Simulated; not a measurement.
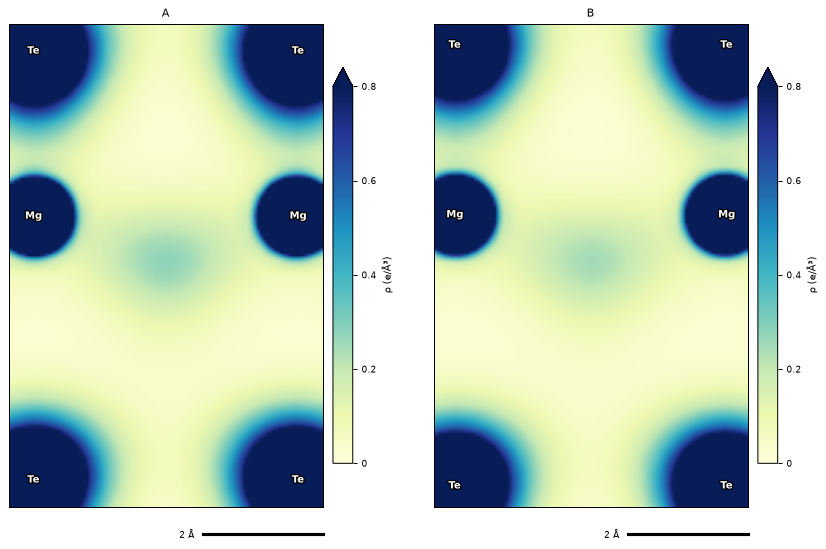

MgTe. The valence charge density (pseudo) of two cells that differ in size, on the (100) plane of each (indices in the axes of the calculation cell), at one length scale and on one colour scale: B has 33.1 Å³ an atom and A 30.5.

The calculation used an electronic-structure code, Kohn-Sham DFT of a periodic cell, PBE, built-in PAW.

Core electrons are frozen (PAW), and the valence fields are smoothed inside the atomic spheres.

Question: What changes from the larger cell to the smaller?

Answer: From the larger cell to the smaller, one Mg–Te contact goes from 2.84 to 2.76 Å, and the density at its midpoint from 0.29 to 0.32 e/Å³; the pressure goes from 1.6 to 5 GPa; the Kohn–Sham gap goes from 2.5 eV to 2.9 eV.

Timing: of two timed runs behind this (PBE single point; inputs of 4 atoms), the shorter took 8 s of wall time and the longer 8.7 s, on one thread of Intel Xeon at 2.3 GHz. The hosts were shared, so the times are rough. The program was a development build.
